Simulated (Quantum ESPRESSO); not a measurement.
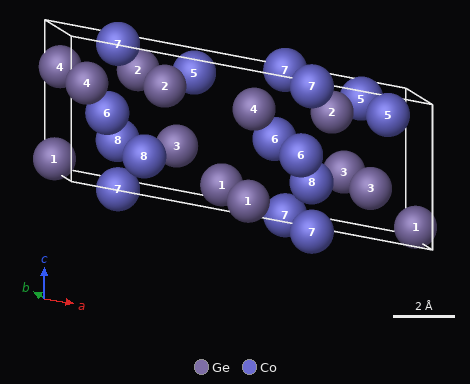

The structure (spheres-only view of the cell 2 times as large as that of the calculation, set on its symmetry axes, seen slightly off an axis; atoms are numbered from 1 in the order of the input). An atom can appear more than once, as a periodic image.

**Band-structure run of CoGe (part 1 of 4)**

- system: CoGe (8 atoms in the cell)
- method: Kohn-Sham DFT of a periodic cell, LDA, GBRV 1.5 LDA, spin-polarised (Quantum ESPRESSO 7.5)

The structure derives from a Materials Project entry.

### The input
```
&CONTROL
  calculation = 'scf'
  prefix = 'pwscf'
  outdir = './tmp'
  pseudo_dir = './pseudo'
  tprnfor = .true.
  tstress = .true.
  disk_io = 'low'
/
&SYSTEM
  ibrav = 0
  celldm(1) = 8
  nat = 8
  ntyp = 2
  ecutwfc = 56
  ecutrho = 448
  nbnd = 82
  occupations = 'smearing'
  smearing = 'fd'
  degauss = 0.00367493
  nspin = 2
  starting_magnetization(1) = 0
  starting_magnetization(2) = 0.1176
/
&ELECTRONS
  conv_thr = 1.6d-09
  electron_maxstep = 120
  mixing_beta = 0.3
/
ATOMIC_SPECIES
Ge    72.6300 ge_lda_v1.4.uspp.F.UPF
Co    58.9332 co_lda_v1.2.uspp.F.UPF
CELL_PARAMETERS alat
  1.4783601234028  -0.4485779032461   0.0000000000000
  1.4783601234028   0.4485779032461   0.0000000000000
 -0.2462456867760   0.0000000000000   1.1165221513494
ATOMIC_POSITIONS crystal
Ge     0.5102125000    0.5102125000    0.9047980000
Ge     0.7412640000    0.7412640000    0.2219600000
Ge     0.1716715000    0.1716715000    0.6575470000
Ge     0.9574175000    0.9574175000    0.3029030000
Co     0.1234100000    0.1234100000    0.1293450000
Co     0.3638860000    0.3638860000    0.5201810000
Co     0.3341935000    0.3341935000    0.0314190000
Co     0.7981740000    0.7981740000    0.7318480000
K_POINTS automatic
4 4 3 0 0 0
```

### File bands.in
```
&CONTROL
  calculation = 'bands'
  prefix = 'pwscf'
  outdir = './tmp'
  pseudo_dir = './pseudo'
  disk_io = 'low'
  verbosity = 'high'
/
&SYSTEM
  ibrav = 0
  celldm(1) = 8
  nat = 8
  ntyp = 2
  ecutwfc = 56
  ecutrho = 448
  nbnd = 82
  occupations = 'smearing'
  smearing = 'fd'
  degauss = 0.00367493
  nspin = 2
  starting_magnetization(1) = 0
  starting_magnetization(2) = 0.1176
/
&ELECTRONS
  conv_thr = 1d-08
  electron_maxstep = 120
  mixing_beta = 0.3
  diago_full_acc = .true.
  startingwfc = 'random'
/
ATOMIC_SPECIES
Ge    72.6300 ge_lda_v1.4.uspp.F.UPF
Co    58.9332 co_lda_v1.2.uspp.F.UPF
CELL_PARAMETERS alat
  1.4783601234028  -0.4485779032461   0.0000000000000
  1.4783601234028   0.4485779032461   0.0000000000000
 -0.2462456867760   0.0000000000000   1.1165221513494
ATOMIC_POSITIONS crystal
Ge     0.5102125000    0.5102125000    0.9047980000
Ge     0.7412640000    0.7412640000    0.2219600000
Ge     0.1716715000    0.1716715000    0.6575470000
Ge     0.9574175000    0.9574175000    0.3029030000
Co     0.1234100000    0.1234100000    0.1293450000
Co     0.3638860000    0.3638860000    0.5201810000
Co     0.3341935000    0.3341935000    0.0314190000
Co     0.7981740000    0.7981740000    0.7318480000
K_POINTS crystal
60
 0.0000000000  0.5000000000  0.0000000000 1
 0.0000000000  0.4375000000  0.0000000000 1
 0.0000000000  0.3750000000  0.0000000000 1
 0.0000000000  0.3125000000  0.0000000000 1
 0.0000000000  0.2500000000  0.0000000000 1
 0.0000000000  0.1875000000  0.0000000000 1
 0.0000000000  0.1250000000  0.0000000000 1
 0.0000000000  0.0625000000  0.0000000000 1
 0.0000000000  0.0000000000  0.0000000000 1
 0.0000000000  0.0000000000 -0.0833333333 1
 0.0000000000  0.0000000000 -0.1666666667 1
 0.0000000000  0.0000000000 -0.2500000000 1
 0.0000000000  0.0000000000 -0.3333333333 1
 0.0000000000  0.0000000000 -0.4166666667 1
 0.0000000000  0.0000000000 -0.5000000000 1
 0.0000000000  0.5000000000 -0.5000000000 1
 0.0000000000  0.4500000000 -0.4500000000 1
 0.0000000000  0.4000000000 -0.4000000000 1
 0.0000000000  0.3500000000 -0.3500000000 1
 0.0000000000  0.3000000000 -0.3000000000 1
 0.0000000000  0.2500000000 -0.2500000000 1
 0.0000000000  0.2000000000 -0.2000000000 1
 0.0000000000  0.1500000000 -0.1500000000 1
 0.0000000000  0.1000000000 -0.1000000000 1
 0.0000000000  0.0500000000 -0.0500000000 1
 0.0000000000  0.0000000000  0.0000000000 1
-0.0714285714 -0.0714285714  0.0714285714 1
-0.1428571429 -0.1428571429  0.1428571429 1
-0.2142857143 -0.2142857143  0.2142857143 1
-0.2857142857 -0.2857142857  0.2857142857 1
-0.3571428571 -0.3571428571  0.3571428571 1
-0.4285714286 -0.4285714286  0.4285714286 1
-0.5000000000 -0.5000000000  0.5000000000 1
-0.5000000000  0.0000000000  0.5000000000 1
-0.4545454545  0.0000000000  0.4545454545 1
-0.4090909091  0.0000000000  0.4090909091 1
-0.3636363636  0.0000000000  0.3636363636 1
-0.3181818182  0.0000000000  0.3181818182 1
-0.2727272727  0.0000000000  0.2727272727 1
-0.2272727273  0.0000000000  0.2272727273 1
-0.1818181818  0.0000000000  0.1818181818 1
-0.1363636364  0.0000000000  0.1363636364 1
-0.0909090909  0.0000000000  0.0909090909 1
-0.0454545455  0.0000000000  0.0454545455 1
 0.0000000000  0.0000000000  0.0000000000 1
-0.1000000000 -0.1000000000  0.0000000000 1
-0.2000000000 -0.2000000000  0.0000000000 1
-0.3000000000 -0.3000000000  0.0000000000 1
-0.4000000000 -0.4000000000  0.0000000000 1
-0.5000000000 -0.5000000000  0.0000000000 1
-0.5000000000  0.0000000000  0.0000000000 1
-0.4444444444  0.0000000000  0.0000000000 1
-0.3888888889  0.0000000000  0.0000000000 1
-0.3333333333  0.0000000000  0.0000000000 1
-0.2777777778  0.0000000000  0.0000000000 1
-0.2222222222  0.0000000000  0.0000000000 1
-0.1666666667  0.0000000000  0.0000000000 1
-0.1111111111  0.0000000000  0.0000000000 1
-0.0555555556  0.0000000000  0.0000000000 1
 0.0000000000  0.0000000000  0.0000000000 1
```

Run on 2 threads of Intel Xeon (Granite Rapids), 16 GiB of memory available, shared host.

Launched with:
```bash
OMP_NUM_THREADS=1 mpirun -n 2 pw.x -nk 2 -in pw.in > pw.out
OMP_NUM_THREADS=1 mpirun -n 2 pw.x -nk 2 -in bands.in > bands.out
```

### What the program printed
```
This program is part of the open-source Quantum ESPRESSO suite
     for quantum simulation of materials; please cite
         "P. Giannozzi et al., J. Phys.:Condens. Matter 21 395502 (2009);
         "P. Giannozzi et al., J. Phys.:Condens. Matter 29 465901 (2017);
         "P. Giannozzi et al., J. Chem. Phys. 152 154105 (2020);
          URL
     in publications or presentations arising from this work. More details at

     Message from routine setup:
     using ibrav=0 with symmetry is DISCOURAGED, use correct ibrav instead

     K-points division:     npool     =       2
     Subspace diagonalization in iterative solution of the eigenvalue problem:
     a serial algorithm will be used

     G-vector sticks info
     --------------------
     sticks:   dense  smooth     PW     G-vecs:    dense   smooth      PW
     Sum        3027    1517    451               121459    42899    6995

     Using Slab Decomposition

     bravais-lattice index     =            0
     lattice parameter (alat)  =       8.0000  a.u.
     unit-cell volume          =     758.2029 (a.u.)^3
     number of atoms/cell      =            8
     number of atomic types    =            2
     number of electrons       =       124.00
     number of Kohn-Sham states=           82
     kinetic-energy cutoff     =      56.0000  Ry
     charge density cutoff     =     448.0000  Ry
     scf convergence threshold =      1.6E-09
     mixing beta               =       0.3000
     number of iterations used =            8  plain     mixing
     Exchange-correlation= SLA  PZ   NOGX NOGC
                           (   1   1   0   0   0   0   0)

     celldm(1)=   8.000000  celldm(2)=   0.000000  celldm(3)=   0.000000
     celldm(4)=   0.000000  celldm(5)=   0.000000  celldm(6)=   0.000000

     crystal axes: (cart. coord. in units of alat)
               a(1) = (   1.478360  -0.448578   0.000000 )
               a(2) = (   1.478360   0.448578   0.000000 )
               a(3) = (  -0.246246   0.000000   1.116522 )

     reciprocal axes: (cart. coord. in units 2 pi/alat)
               b(1) = (  0.338213 -1.114634  0.074592 )
               b(2) = (  0.338213  1.114634  0.074592 )
               b(3) = ( -0.000000  0.000000  0.895638 )

     PseudoPot. # 1 for Ge read from file:
     ge_lda_v1.4.uspp.F.UPF
     Pseudo is Ultrasoft + core correction, Zval = 14.0
     Generated by new atomic code, or converted to UPF format
     Using radial grid of  873 points,  6 beta functions with:
                l(1) =   0
                l(2) =   0
                l(3) =   1
                l(4) =   1
                l(5) =   2
                l(6) =   2
     Q(r) pseudized with  8 coefficients,  rinner =    1.400   1.400   1.400
                                                       1.400   1.400

     PseudoPot. # 2 for Co read from file:
     co_lda_v1.2.uspp.F.UPF
     Pseudo is Ultrasoft + core correction, Zval = 17.0
     Generated by new atomic code, or converted to UPF format
     Using radial grid of  863 points,  6 beta functions with:
                l(1) =   0
                l(2) =   0
                l(3) =   1
                l(4) =   1
                l(5) =   2
                l(6) =   2
     Q(r) pseudized with  8 coefficients,  rinner =    1.200   1.200   1.200
                                                       1.200   1.200

     atomic species   valence    mass     pseudopotential
     Ge               14.00    72.63000     Ge( 1.00)
     Co               17.00    58.93320     Co( 1.00)

     Starting magnetic structure
     atomic species   magnetization
     Ge              0.000
     Co              0.118

      2 Sym. Ops. (no inversion) found

   Cartesian axes

     site n.     atom                  positions (alat units)
         1        Ge     tau(   1) = (   1.2857530  -0.0000000   1.0102270  )
         2        Ge     tau(   2) = (   2.1370536   0.0000000   0.2478233  )
         3        Ge     tau(   3) = (   0.3456665  -0.0000000   0.7341658  )
         4        Ge     tau(   4) = (   2.7562271   0.0000000   0.3381979  )
         5        Co     tau(   5) = (   0.3330382   0.0000000   0.1444166  )
         6        Co     tau(   6) = (   0.9478168  -0.0000000   0.5807936  )
         7        Co     tau(   7) = (   0.9803799   0.0000000   0.0350800  )
         8        Co     tau(   8) = (   2.1797628  -0.0000000   0.8171245  )

     number of k points=    17  Fermi-Dirac smearing, width (Ry)=  0.0037
                       cart. coord. in units 2pi/alat
        k(    1) = (   0.0000000   0.0000000   0.0000000), wk =   0.0208333
        k(    2) = (   0.0000000   0.0000000   0.2985461), wk =   0.0416667
        k(    3) = (   0.0845531   0.2786584   0.0186479), wk =   0.0833333
        k(    4) = (   0.0845531   0.2786584   0.3171940), wk =   0.0833333
        k(    5) = (   0.0845531   0.2786584  -0.2798982), wk =   0.0833333
        k(    6) = (  -0.1691063  -0.5573168  -0.0372959), wk =   0.0416667
        k(    7) = (  -0.1691063  -0.5573168   0.2612502), wk =   0.0833333
        k(    8) = (   0.1691063   0.0000000   0.0372959), wk =   0.0416667
        k(    9) = (   0.1691063   0.0000000   0.3358420), wk =   0.0416667
        k(   10) = (   0.1691063   0.0000000  -0.2612502), wk =   0.0416667
        k(   11) = (  -0.0845531  -0.8359752  -0.0186479), wk =   0.0833333
        k(   12) = (  -0.0845531  -0.8359752   0.2798982), wk =   0.0833333
        k(   13) = (  -0.0845531  -0.8359752  -0.3171940), wk =   0.0833333
        k(   14) = (   0.0000000  -0.5573168   0.0000000), wk =   0.0416667
        k(   15) = (   0.0000000  -0.5573168   0.2985461), wk =   0.0833333
        k(   16) = (  -0.3382126   0.0000000  -0.0745918), wk =   0.0208333
        k(   17) = (  -0.3382126   0.0000000   0.2239543), wk =   0.0416667

     Dense  grid:   121459 G-vectors     FFT dimensions: (  90,  90,  64)

     Smooth grid:    42899 G-vectors     FFT dimensions: (  60,  60,  45)

     Check: negative core charge=   -0.000016
     Generating pointlists ...
     new r_m :   0.2254 (alat units)  1.8033 (a.u.) for type    1
     new r_m :   0.2254 (alat units)  1.8033 (a.u.) for type    2

     Initial potential from superposition of free atoms

     starting charge     119.9971, renormalised to     124.0000
     Starting wfcs are   88 randomized atomic wfcs

     Self-consistent Calculation

     iteration #  1     ecut=    56.00 Ry     beta= 0.30
     Davidson diagonalization with overlap
     ethr =  1.00E-02,  avg # of iterations =  5.2

     total energy              =   -2038.16956318 Ry
     estimated scf accuracy    <      22.48577523 Ry

     total magnetization       =     4.22 Bohr mag/cell
     absolute magnetization    =     4.90 Bohr mag/cell

     iteration #  2     ecut=    56.00 Ry     beta= 0.30
     Davidson diagonalization with overlap
     ethr =  1.00E-02,  avg # of iterations =  2.6

     total energy              =   -2042.87891052 Ry
     estimated scf accuracy    <      41.72155788 Ry

     total magnetization       =     3.23 Bohr mag/cell
     absolute magnetization    =     3.49 Bohr mag/cell

     iteration #  3     ecut=    56.00 Ry     beta= 0.30
     Davidson diagonalization with overlap
     ethr =  1.00E-02,  avg # of iterations =  2.0

     total energy              =   -2045.19998489 Ry
     estimated scf accuracy    <      16.96292981 Ry

     total magnetization       =     2.93 Bohr mag/cell
     absolute magnetization    =     3.61 Bohr mag/cell

     iteration #  4     ecut=    56.00 Ry     beta= 0.30
     Davidson diagonalization with overlap
     ethr =  1.00E-02,  avg # of iterations =  1.0

     total energy              =   -2045.44123338 Ry
     estimated scf accuracy    <       4.30503578 Ry

     total magnetization       =     2.71 Bohr mag/cell
     absolute magnetization    =     3.42 Bohr mag/cell

     iteration #  5     ecut=    56.00 Ry     beta= 0.30
     Davidson diagonalization with overlap
     ethr =  3.47E-03,  avg # of iterations =  1.3

     total energy              =   -2045.23439453 Ry
     estimated scf accuracy    <       5.96625898 Ry

     total magnetization       =     3.63 Bohr mag/cell
     absolute magnetization    =     4.30 Bohr mag/cell

     iteration #  6     ecut=    56.00 Ry     beta= 0.30
     Davidson diagonalization with overlap
     ethr =  3.47E-03,  avg # of iterations =  1.0

     total energy              =   -2045.63319693 Ry
     estimated scf accuracy    <       3.49620651 Ry

     total magnetization       =     3.82 Bohr mag/cell
     absolute magnetization    =     4.53 Bohr mag/cell

     iteration #  7     ecut=    56.00 Ry     beta= 0.30
     Davidson diagonalization with overlap
     ethr =  2.82E-03,  avg # of iterations =  1.0

     total energy              =   -2045.46266396 Ry
     estimated scf accuracy    <       2.56594318 Ry

     total magnetization       =     3.07 Bohr mag/cell
     absolute magnetization    =     3.80 Bohr mag/cell

     iteration #  8     ecut=    56.00 Ry     beta= 0.30
     Davidson diagonalization with overlap
     ethr =  2.07E-03,  avg # of iterations =  1.1

     total energy              =   -2045.64227163 Ry
     estimated scf accuracy    <       1.79989138 Ry

     total magnetization       =     3.08 Bohr mag/cell
     absolute magnetization    =     3.81 Bohr mag/cell

     iteration #  9     ecut=    56.00 Ry     beta= 0.30
     Davidson diagonalization with overlap
     ethr =  1.45E-03,  avg # of iterations =  1.0

     total energy              =   -2045.69334660 Ry
     estimated scf accuracy    <       0.39674063 Ry

     total magnetization       =     3.13 Bohr mag/cell
     absolute magnetization    =     3.81 Bohr mag/cell

     iteration # 10     ecut=    56.00 Ry     beta= 0.30
     Davidson diagonalization with overlap
     ethr =  3.20E-04,  avg # of iterations =  1.0

     total energy              =   -2045.72264910 Ry
     estimated scf accuracy    <       0.19427645 Ry

     total magnetization       =     2.59 Bohr mag/cell
     absolute magnetization    =     3.38 Bohr mag/cell

     iteration # 11     ecut=    56.00 Ry     beta= 0.30
     Davidson diagonalization with overlap
     ethr =  1.57E-04,  avg # of iterations =  1.0

     total energy              =   -2045.72458176 Ry
     estimated scf accuracy    <       0.05910771 Ry

     total magnetization       =     2.47 Bohr mag/cell
     absolute magnetization    =     3.21 Bohr mag/cell

     iteration # 12     ecut=    56.00 Ry     beta= 0.30
     Davidson diagonalization with overlap
     ethr =  4.77E-05,  avg # of iterations =  1.9

     total energy              =   -2045.72807737 Ry
     estimated scf accuracy    <       0.00979210 Ry

     total magnetization       =     2.08 Bohr mag/cell
     absolute magnetization    =     2.76 Bohr mag/cell

     iteration # 13     ecut=    56.00 Ry     beta= 0.30
     Davidson diagonalization with overlap
     ethr =  7.90E-06,  avg # of iterations =  2.6

     total energy              =   -2045.73002287 Ry
     estimated scf accuracy    <       0.00511887 Ry

     total magnetization       =     1.62 Bohr mag/cell
     absolute magnetization    =     2.25 Bohr mag/cell

     iteration # 14     ecut=    56.00 Ry     beta= 0.30
     Davidson diagonalization with overlap
     ethr =  4.13E-06,  avg # of iterations =  2.1

     total energy              =   -2045.73202086 Ry
     estimated scf accuracy    <       0.00144876 Ry

     total magnetization       =     1.24 Bohr mag/cell
     absolute magnetization    =     1.99 Bohr mag/cell

     iteration # 15     ecut=    56.00 Ry     beta= 0.30
     Davidson diagonalization with overlap
     ethr =  1.17E-06,  avg # of iterations =  1.6

     total energy              =   -2045.73229929 Ry
     estimated scf accuracy    <       0.00025964 Ry

     total magnetization       =     1.15 Bohr mag/cell
     absolute magnetization    =     1.89 Bohr mag/cell

     iteration # 16     ecut=    56.00 Ry     beta= 0.30
     Davidson diagonalization with overlap
     ethr =  2.09E-07,  avg # of iterations =  1.7

     total energy              =   -2045.73229019 Ry
     estimated scf accuracy    <       0.00043932 Ry

     total magnetization       =     1.11 Bohr mag/cell
     absolute magnetization    =     1.85 Bohr mag/cell

     iteration # 17     ecut=    56.00 Ry     beta= 0.30
     Davidson diagonalization with overlap
     ethr =  2.09E-07,  avg # of iterations =  2.0

     total energy              =   -2045.73242992 Ry
     estimated scf accuracy    <       0.00039455 Ry

     total magnetization       =     1.03 Bohr mag/cell
     absolute magnetization    =     1.75 Bohr mag/cell

     iteration # 18     ecut=    56.00 Ry     beta= 0.30
     Davidson diagonalization with overlap
     ethr =  2.09E-07,  avg # of iterations =  1.0

     total energy              =   -2045.73245314 Ry
     estimated scf accuracy    <       0.00007481 Ry

     total magnetization       =     1.05 Bohr mag/cell
     absolute magnetization    =     1.75 Bohr mag/cell

     iteration # 19     ecut=    56.00 Ry     beta= 0.30
     Davidson diagonalization with overlap
     ethr =  6.03E-08,  avg # of iterations =  1.5

     total energy              =   -2045.73248054 Ry
     estimated scf accuracy    <       0.00005008 Ry

     total magnetization       =     1.01 Bohr mag/cell
     absolute magnetization    =     1.71 Bohr mag/cell

     iteration # 20     ecut=    56.00 Ry     beta= 0.30
     Davidson diagonalization with overlap
     ethr =  4.04E-08,  avg # of iterations =  1.5

     total energy              =   -2045.73248944 Ry
     estimated scf accuracy    <       0.00009238 Ry

     total magnetization       =     0.99 Bohr mag/cell
     absolute magnetization    =     1.68 Bohr mag/cell

     iteration # 21     ecut=    56.00 Ry     beta= 0.30
     Davidson diagonalization with overlap
     ethr =  4.04E-08,  avg # of iterations =  1.2

     total energy              =   -2045.73247537 Ry
     estimated scf accuracy    <       0.00007171 Ry

     total magnetization       =     1.01 Bohr mag/cell
     absolute magnetization    =     1.67 Bohr mag/cell

     iteration # 22     ecut=    56.00 Ry     beta= 0.30
     Davidson diagonalization with overlap
     ethr =  4.04E-08,  avg # of iterations =  2.0

     total energy              =   -2045.73252105 Ry
     estimated scf accuracy    <       0.00001551 Ry

     total magnetization       =     0.96 Bohr mag/cell
     absolute magnetization    =     1.60 Bohr mag/cell

     iteration # 23     ecut=    56.00 Ry     beta= 0.30
     Davidson diagonalization with overlap
     ethr =  1.25E-08,  avg # of iterations =  2.0

     total energy              =   -2045.73252837 Ry
     estimated scf accuracy    <       0.00000963 Ry

     total magnetization       =     0.94 Bohr mag/cell
     absolute magnetization    =     1.55 Bohr mag/cell

     iteration # 24     ecut=    56.00 Ry     beta= 0.30
     Davidson diagonalization with overlap
     ethr =  7.77E-09,  avg # of iterations =  2.0

     total energy              =   -2045.73253542 Ry
     estimated scf accuracy    <       0.00000512 Ry

     total magnetization       =     0.92 Bohr mag/cell
     absolute magnetization    =     1.51 Bohr mag/cell
```
